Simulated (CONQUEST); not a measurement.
## Molecular dynamics, with input and output: LaTe (part 2 of 3)

LaTe (4 atoms in the cell); Kohn-Sham DFT of a periodic cell, LDA, PseudoDojo NC PBEsol, no spin polarisation (CONQUEST 1.3); 4×4×3 k-mesh, methfessel-paxton of 0.1 eV. The structure derives from an entry of the Crystallography Open Database. It belongs to a series of runs on one base structure; here: atoms moved at random by about 0.05 A.

Geometry of the input (Å; fractional positions):
```
4.5509  0.0000  0.0000
0.0000  4.5509  0.0000
0.0000  0.0000  6.4360
La 0.0040  0.9922  0.0010
La 0.5040  0.4922  0.5010
Te 0.0033  0.9933  0.4965
Te 0.5033  0.4933  0.9965
```

## Log, continued
```
      Atomic coordinates (a0)
         Atom         X         Y         Z  Species
            1    0.0548    8.5169   12.1577        1
            2    4.3233    4.2400    6.0865        1
            3    8.5952    8.5541    6.0379        2
            4    4.3511    4.2411   12.1449        2
    get_T_and_KE: KE:     0.005811 Ha
    get_T_and_KE: T:    305.820799 K
    get_P_and_stress:  P:    -0.893211 GPa
    get_P_and_stress: PV:     0.000000 Ha
    write_md_data: starting

    md_run: iteration     7
    integrate_pt: first call
    update_pos_and_box: starting

    Screened ion int: energy:    -205.634743052905 Ha

      PulayMixSC: Starting Pulay mixing, A_up =  0.500 A_dn =  0.500
      PulayMixSC: Spin non-polarised calculation.
          Harris-Foulkes Energy            :      -279.543996469640149 Ha
          Free Energy (E-TS)               :      -279.544291028161638 Ha
      PulayMixSC: Pulay iteration     1 residual:              0.22921E-04
          Harris-Foulkes Energy            :      -279.544014325128444 Ha
          Free Energy (E-TS)               :      -279.544308883627593 Ha
      PulayMixSC: Pulay iteration     2 residual:              0.40131E-04
          Harris-Foulkes Energy            :      -279.543988363873893 Ha
          Free Energy (E-TS)               :      -279.544282944658733 Ha
      PulayMixSC: Pulay iteration     3 residual:              0.84017E-06
      PulayMixSC: Reached SCF tolerance of  0.84017E-06 after      3 iterations
      | Number of electrons      =        54.000063
      | GS Energy with kT -> 0   =      -279.544184751063767 Ha
      | Free Energy as E-TS      =      -279.544282944658733 Ha
      |* Harris-Foulkes energy   =      -279.543988363873893 Ha
      |* DFT total energy        =      -279.543988353163627 Ha

      force: Maximum force :        0.00229446(Ha/a0) on atom         3 in z direction
      force: Force Residual:        0.00254351 Ha/a0
      force: Total stress:          1.12634631     1.05111090     0.86699281 GPa
      force: Average pressure:     -1.01481667 GPa

      get_E_and_F: Change in energy during last step of electronic optimisation:  0.25961E-04
    integrate_pt: second call

    MD step:      7 KE:         0.00599527 Ha IntEnergy:        -279.54398836 Ha TotalEnergy:        -279.53799310 Ha
    Ionic temperature       :    315.53062344 K
    Maximum force:               0.00229446 Ha/a0
    Force Residual:              0.00254351 Ha/a0
    Energy change:               0.00000145 Ha
    Conserved quantity H'   :   -279.52916315 Ha
    Components of conserved quantity
    Kinetic energy          :      0.00599527 Ha
    Potential energy        :   -279.54398836 Ha
    Nose-Hoover energy      :      0.00913624 Ha

      Simulation cell dimensions:     8.6000 a0 x     8.6000 a0 x    12.1623 a0

      Atomic coordinates (a0)
         Atom         X         Y         Z  Species
            1    0.0579    8.5144   12.1550        1
            2    4.3216    4.2410    6.0854        1
            3    8.5901    8.5559    6.0379        2
            4    4.3547    4.2409   12.1489        2
    get_T_and_KE: KE:     0.006255 Ha
    get_T_and_KE: T:    329.212491 K
    get_P_and_stress:  P:    -0.878423 GPa
    get_P_and_stress: PV:     0.000000 Ha
    write_md_data: starting

    md_run: iteration     8
    integrate_pt: first call
    update_pos_and_box: starting

    Screened ion int: energy:    -205.634777683334 Ha

      PulayMixSC: Starting Pulay mixing, A_up =  0.500 A_dn =  0.500
      PulayMixSC: Spin non-polarised calculation.
          Harris-Foulkes Energy            :      -279.543982309345211 Ha
          Free Energy (E-TS)               :      -279.544276883679856 Ha
      PulayMixSC: Pulay iteration     1 residual:              0.29802E-05
      PulayMixSC: reached SCF residual of  0.29802E-05 after      1 iterations
      | Number of electrons      =        54.000000
      | GS Energy with kT -> 0   =      -279.544178692234937 Ha
      | Free Energy as E-TS      =      -279.544276883679856 Ha
      |* Harris-Foulkes energy   =      -279.543982309345211 Ha
      |* DFT total energy        =      -279.543981967093032 Ha

      force: Maximum force :        0.00232157(Ha/a0) on atom         1 in z direction
      force: Force Residual:        0.00255956 Ha/a0
      force: Total stress:          1.11619792     1.03441463     0.86504976 GPa
      force: Average pressure:     -1.00522077 GPa

      get_E_and_F: Change in energy during last step of electronic optimisation: -0.27954E+03
    integrate_pt: second call

    MD step:      8 KE:         0.00659760 Ha IntEnergy:        -279.54398231 Ha TotalEnergy:        -279.53738471 Ha
    Ionic temperature       :    347.23119024 K
    Maximum force:               0.00232157 Ha/a0
    Force Residual:              0.00255956 Ha/a0
    Energy change:               0.00000605 Ha
    Conserved quantity H'   :   -279.52824847 Ha
    Components of conserved quantity
    Kinetic energy          :      0.00659760 Ha
    Potential energy        :   -279.54398231 Ha
    Nose-Hoover energy      :      0.00845677 Ha

      Simulation cell dimensions:     8.6000 a0 x     8.6000 a0 x    12.1623 a0

      Atomic coordinates (a0)
         Atom         X         Y         Z  Species
            1    0.0612    8.5117   12.1523        1
            2    4.3197    4.2422    6.0843        1
            3    8.5848    8.5578    6.0379        2
            4    4.3585    4.2407   12.1531        2
    get_T_and_KE: KE:     0.007053 Ha
    get_T_and_KE: T:    371.184302 K
    get_P_and_stress:  P:    -0.851438 GPa
    get_P_and_stress: PV:     0.000000 Ha
    write_md_data: starting

    md_run: iteration     9
    integrate_pt: first call
    update_pos_and_box: starting

    Screened ion int: energy:    -205.634803767642 Ha

      PulayMixSC: Starting Pulay mixing, A_up =  0.500 A_dn =  0.500
      PulayMixSC: Spin non-polarised calculation.
          Harris-Foulkes Energy            :      -279.543969928454885 Ha
          Free Energy (E-TS)               :      -279.544264495709797 Ha
      PulayMixSC: Pulay iteration     1 residual:              0.42842E-05
      PulayMixSC: reached SCF residual of  0.42842E-05 after      1 iterations
      | Number of electrons      =        54.000000
      | GS Energy with kT -> 0   =      -279.544166306624845 Ha
      | Free Energy as E-TS      =      -279.544264495709797 Ha
      |* Harris-Foulkes energy   =      -279.543969928454885 Ha
      |* DFT total energy        =      -279.543968850131478 Ha

      force: Maximum force :        0.00286494(Ha/a0) on atom         3 in x direction
      force: Force Residual:        0.00271821 Ha/a0
      force: Total stress:          1.10944589     1.02837218     0.85713641 GPa
      force: Average pressure:     -0.99831816 GPa

      get_E_and_F: Change in energy during last step of electronic optimisation: -0.27954E+03
    integrate_pt: second call

    MD step:      9 KE:         0.00764927 Ha IntEnergy:        -279.54396993 Ha TotalEnergy:        -279.53632066 Ha
    Ionic temperature       :    402.58066167 K
    Maximum force:               0.00286494 Ha/a0
    Force Residual:              0.00271821 Ha/a0
    Energy change:               0.00001238 Ha
    Conserved quantity H'   :   -279.52786389 Ha
    Components of conserved quantity
    Kinetic energy          :      0.00764927 Ha
    Potential energy        :   -279.54396993 Ha
    Nose-Hoover energy      :      0.00792412 Ha

      Simulation cell dimensions:     8.6000 a0 x     8.6000 a0 x    12.1623 a0

      Atomic coordinates (a0)
         Atom         X         Y         Z  Species
            1    0.0648    8.5089   12.1493        1
            2    4.3177    4.2434    6.0831        1
            3    8.5792    8.5598    6.0379        2
            4    4.3625    4.2404   12.1576        2
    get_T_and_KE: KE:     0.008477 Ha
    get_T_and_KE: T:    446.170009 K
    get_P_and_stress:  P:    -0.813468 GPa
    get_P_and_stress: PV:     0.000000 Ha
    write_md_data: starting

    md_run: iteration    10
    integrate_pt: first call
    update_pos_and_box: starting

    Screened ion int: energy:    -205.634819146355 Ha

      PulayMixSC: Starting Pulay mixing, A_up =  0.500 A_dn =  0.500
      PulayMixSC: Spin non-polarised calculation.
          Harris-Foulkes Energy            :      -279.543953049315746 Ha
          Free Energy (E-TS)               :      -279.544247555705113 Ha
      PulayMixSC: Pulay iteration     1 residual:              0.15588E-04
          Harris-Foulkes Energy            :      -279.543961023930024 Ha
          Free Energy (E-TS)               :      -279.544255567557286 Ha
      PulayMixSC: Pulay iteration     2 residual:              0.26945E-04
          Harris-Foulkes Energy            :      -279.543949115428745 Ha
          Free Energy (E-TS)               :      -279.544243653561693 Ha
      PulayMixSC: Pulay iteration     3 residual:              0.11758E-05
      PulayMixSC: Reached SCF tolerance of  0.11758E-05 after      3 iterations
      | Number of electrons      =        54.000063
      | GS Energy with kT -> 0   =      -279.544145474184063 Ha
      | Free Energy as E-TS      =      -279.544243653561693 Ha
      |* Harris-Foulkes energy   =      -279.543949115428745 Ha
      |* DFT total energy        =      -279.543949096820370 Ha

      force: Maximum force :        0.00327733(Ha/a0) on atom         3 in x direction
      force: Force Residual:        0.00273810 Ha/a0
      force: Total stress:          1.10888316     1.02660996     0.86457442 GPa
      force: Average pressure:     -1.00002251 GPa

      get_E_and_F: Change in energy during last step of electronic optimisation:  0.11909E-04
    integrate_pt: second call

    MD step:     10 KE:         0.00962520 Ha IntEnergy:        -279.54394912 Ha TotalEnergy:        -279.53432392 Ha
    Ionic temperature       :    506.57366773 K
    Maximum force:               0.00327733 Ha/a0
    Force Residual:              0.00273810 Ha/a0
    Energy change:               0.00002081 Ha
    Conserved quantity H'   :   -279.52639979 Ha
    Components of conserved quantity
    Kinetic energy          :      0.00962520 Ha
    Potential energy        :   -279.54394912 Ha
    Nose-Hoover energy      :      0.00597030 Ha

      Simulation cell dimensions:     8.6000 a0 x     8.6000 a0 x    12.1623 a0

      Atomic coordinates (a0)
         Atom         X         Y         Z  Species
            1    0.0687    8.5058   12.1459        1
            2    4.3154    4.2447    6.0818        1
            3    8.5728    8.5621    6.0379        2
            4    4.3670    4.2401    0.0004        2
    get_T_and_KE: KE:     0.011275 Ha
    get_T_and_KE: T:    593.379736 K
    get_P_and_stress:  P:    -0.754183 GPa
    get_P_and_stress: PV:     0.000000 Ha
    write_md_data: starting

    BIBLIOGRAPHY: Please consider citing the following references in the conquest.bib file

    CONQUEST:         Bowler2002pt, Miyazaki2004, Nakata2020
    Basis:            Bowler2019
    DM:               Bowler:2006xr
    Pseudopotentials: Hamann2013, Bowler2019
    MD:               Arita2014, Martyna1996, Hirakawa2017
    XC functional:    Perdew1992

    Warnings written to file Conquest_warnings; please check
```

## File coords.dat
```
    8.6000287810     0.0000000000     0.0000000000
    0.0000000000     8.6000287810     0.0000000000
    0.0000000000     0.0000000000    12.1622773381
4
  0.0040210000   0.9922210000   0.0009650000 1 T T T
  0.5040210000   0.4922210000   0.5009650000 1 T T T
  0.0032605000   0.9933075000   0.4964875000 2 T T T
  0.5032605000   0.4933075000   0.9964875000 2 T T T
```

## File coord_next.dat
```
      8.60002878100000068      0.00000000000000000      0.00000000000000000
      0.00000000000000000      8.60002878100000068      0.00000000000000000
      0.00000000000000000      0.00000000000000000     12.16227733809999911
       4
      0.00798994256227273      0.98903946097480044      0.99865602320477065     1  T  T  T
      0.50179264388188649      0.49357045204217004      0.50005407970791049     1  T  T  T
      0.99683397640121563      0.99558413023027448      0.49644822283582424     2  T  T  T
      0.50778800257712531      0.49303387835682527      0.00003135409293725     2  T  T  T
```

## Trajectory as extended XYZ (Å, eV, eV/Å), 11 frames, from step=0 to step=10
```
4
Lattice="4.5509 0.0000 0.0000 0.0000 4.5509 0.0000 0.0000 0.0000 6.4360" Properties=species:S:1:pos:R:3:forces:R:3 step=0 time_fs=0.0 energy=-7606.77689 temperature=600.0 pressure_GPa=0.25
La    0.0183    4.5155    0.0062   -0.0208   0.0301  -0.2024
La    2.2938    2.2401    3.2242   -0.0208   0.0301  -0.2024
Te    0.0148    4.5205    3.1954   -0.0112   0.0254   0.1842
Te    2.2903    2.2450    6.4134   -0.0112   0.0254   0.1842
4
Lattice="4.5509 0.0000 0.0000 0.0000 4.5509 0.0000 0.0000 0.0000 6.4360" Properties=species:S:1:pos:R:3:forces:R:3 step=1 time_fs=1.0 energy=-7606.77773 temperature=466.6 pressure_GPa=-0.89
La    0.0205    4.5138    0.0045   -0.0208   0.0189  -0.1946
La    2.2926    2.2408    3.2236   -0.0072   0.0265  -0.2257
Te    0.0113    4.5217    3.1953   -0.0065   0.0255   0.1801
Te    2.2928    2.2449    6.4161   -0.0141   0.0255   0.1904
4
Lattice="4.5509 0.0000 0.0000 0.0000 4.5509 0.0000 0.0000 0.0000 6.4360" Properties=species:S:1:pos:R:3:forces:R:3 step=2 time_fs=2.0 energy=-7606.77836 temperature=378.4 pressure_GPa=-0.87
La    0.0224    4.5123    0.0030    0.0009   0.0418  -0.2297
La    2.2915    2.2414    3.2230   -0.0638   0.0371  -0.0946
Te    0.0082    4.5228    3.1952    0.0282   0.0197   0.1758
Te    2.2950    2.2448    6.4184   -0.0275   0.0119   0.1408
4
Lattice="4.5509 0.0000 0.0000 0.0000 4.5509 0.0000 0.0000 0.0000 6.4360" Properties=species:S:1:pos:R:3:forces:R:3 step=3 time_fs=3.0 energy=-7606.77880 temperature=328.0 pressure_GPa=-0.91
La    0.0241    4.5108    0.0016   -0.0312   0.0395  -0.1136
La    2.2905    2.2420    3.2224   -0.0238   0.0304  -0.2276
Te    0.0054    4.5238    3.1952    0.0333   0.0191   0.1463
Te    2.2970    2.2446    6.4206   -0.0233   0.0049   0.1575
4
Lattice="4.5509 0.0000 0.0000 0.0000 4.5509 0.0000 0.0000 0.0000 6.4360" Properties=species:S:1:pos:R:3:forces:R:3 step=4 time_fs=4.0 energy=-7606.77914 temperature=303.5 pressure_GPa=-0.91
La    0.0258    4.5095    0.0002   -0.0066   0.0572  -0.2675
La    2.2896    2.2426    3.2219   -0.0787   0.0407  -0.0031
Te    0.0027    4.5248    3.1951    0.0594   0.0144   0.1714
Te    2.2988    2.2445    6.4227   -0.0324  -0.0039   0.1029
4
Lattice="4.5509 0.0000 0.0000 0.0000 4.5509 0.0000 0.0000 0.0000 6.4360" Properties=species:S:1:pos:R:3:forces:R:3 step=5 time_fs=5.0 energy=-7606.77933 temperature=297.2 pressure_GPa=-0.91
La    0.0274    4.5082    6.4349   -0.0289   0.0688  -0.1661
La    2.2887    2.2431    3.2214   -0.0720   0.0416  -0.0698
Te    0.0000    4.5257    3.1951    0.0776   0.0118   0.1421
Te    2.3007    2.2444    6.4247   -0.0343  -0.0129   0.0994
4
Lattice="4.5509 0.0000 0.0000 0.0000 4.5509 0.0000 0.0000 0.0000 6.4360" Properties=species:S:1:pos:R:3:forces:R:3 step=6 time_fs=6.0 energy=-7606.77942 temperature=305.8 pressure_GPa=-0.89
La    0.0290    4.5069    6.4336   -0.0382   0.0647  -0.1048
La    2.2878    2.2437    3.2208   -0.0584   0.0396  -0.1480
Te    4.5484    4.5266    3.1951    0.0841   0.0099   0.1270
Te    2.3025    2.2443    6.4268   -0.0309  -0.0161   0.1079
4
Lattice="4.5509 0.0000 0.0000 0.0000 4.5509 0.0000 0.0000 0.0000 6.4360" Properties=species:S:1:pos:R:3:forces:R:3 step=7 time_fs=7.0 energy=-7606.77938 temperature=329.2 pressure_GPa=-0.88
La    0.0307    4.5056    6.4322   -0.0330   0.0874  -0.1136
La    2.2869    2.2443    3.2203   -0.0893   0.0442  -0.0596
Te    4.5457    4.5276    3.1951    0.1130   0.0039   0.1180
Te    2.3044    2.2442    6.4289   -0.0350  -0.0310   0.0664
4
Lattice="4.5509 0.0000 0.0000 0.0000 4.5509 0.0000 0.0000 0.0000 6.4360" Properties=species:S:1:pos:R:3:forces:R:3 step=8 time_fs=8.0 energy=-7606.77921 temperature=371.2 pressure_GPa=-0.85
La    0.0324    4.5042    6.4307   -0.0459   0.0839  -0.1194
La    2.2859    2.2448    3.2197   -0.0707   0.0402  -0.0749
Te    4.5429    4.5286    3.1951    0.1181   0.0018   0.1162
Te    2.3064    2.2441    6.4311   -0.0371  -0.0303   0.0628
4
Lattice="4.5509 0.0000 0.0000 0.0000 4.5509 0.0000 0.0000 0.0000 6.4360" Properties=species:S:1:pos:R:3:forces:R:3 step=9 time_fs=9.0 energy=-7606.77888 temperature=446.2 pressure_GPa=-0.81
La    0.0343    4.5027    6.4291   -0.0263   0.0986  -0.1182
La    2.2848    2.2455    3.2191   -0.1163   0.0492   0.0078
Te    4.5399    4.5296    3.1951    0.1473  -0.0063   0.1075
Te    2.3085    2.2439    6.4335   -0.0459  -0.0419   0.0245
4
Lattice="4.5509 0.0000 0.0000 0.0000 4.5509 0.0000 0.0000 0.0000 6.4360" Properties=species:S:1:pos:R:3:forces:R:3 step=10 time_fs=10.0 energy=-7606.77831 temperature=593.4 pressure_GPa=-0.75
La    0.0364    4.5011    6.4273   -0.0399   0.1076  -0.0867
La    2.2836    2.2462    3.2183   -0.1188   0.0495   0.0203
Te    4.5365    4.5308    3.1951    0.1685  -0.0114   0.0899
Te    2.3109    2.2438    0.0002   -0.0459  -0.0539  -0.0005
```

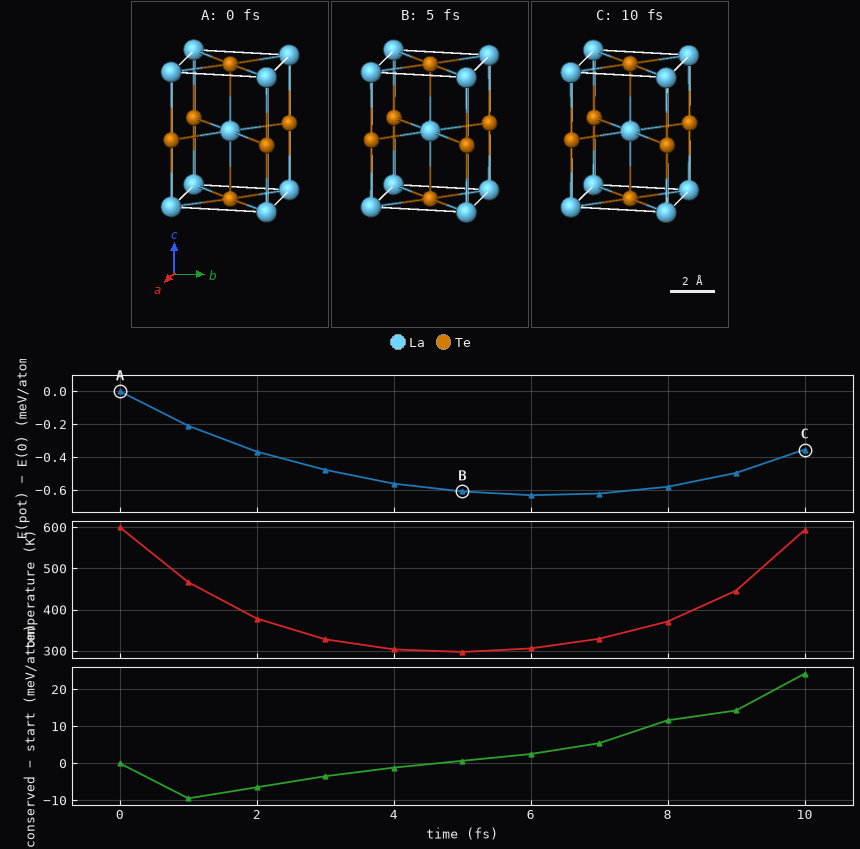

**Figure 1.** Frames of the molecular dynamics (ball-and-stick, simulation cell, seen slightly off an axis) above the curves, on which the letters mark them. The trajectory kept here has 11 frames over 10 fs. The temperature starts at 600 K, ranges from 297 to 600 K and averages 391 K over the second half. The potential energy ends 0.4 meV/atom below its first value. The conserved quantity stays within 34 meV/atom. With the common drift removed, the root-mean-square displacement is 0.03 Å.

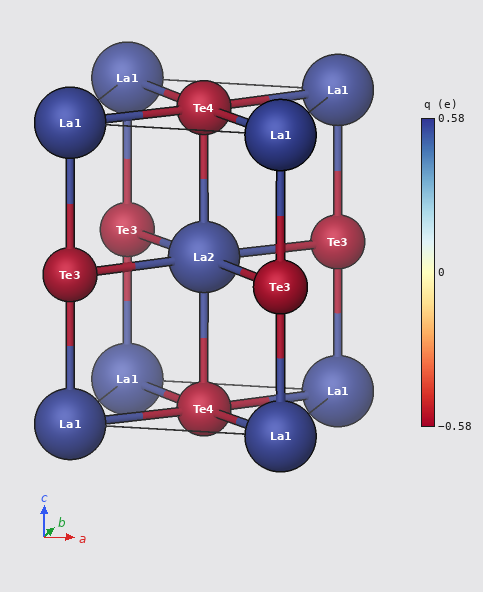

**Figure 2.** Mulliken charges, as the colour of each atom (ball-and-stick view of the cell of the calculation, seen slightly off an axis; atoms are numbered from 1 in the order of the input). By element: La +0.55 and Te −0.55 e.

## Results in brief

- outcome: finished
- mean temperature over the second half: 391 K
- trajectory: 11 frames kept, 10 fs
- space group of the start (tolerance 0.01 Å): Cm (8)
- electrons treated: 54
- potential energy (free energy of the electrons) (a single point apart from the frames shown): −7606.7864 eV
- Fermi energy of the self-consistent step (a single point apart from the frames shown): −3.721 eV
- gap on the k-point mesh (a single point apart from the frames shown): none (metallic)
- final volume (a single point apart from the frames shown): 133.30 Å³
- hardware: 1 thread of Intel Xeon (Granite Rapids), 16 GiB of memory available, shared host
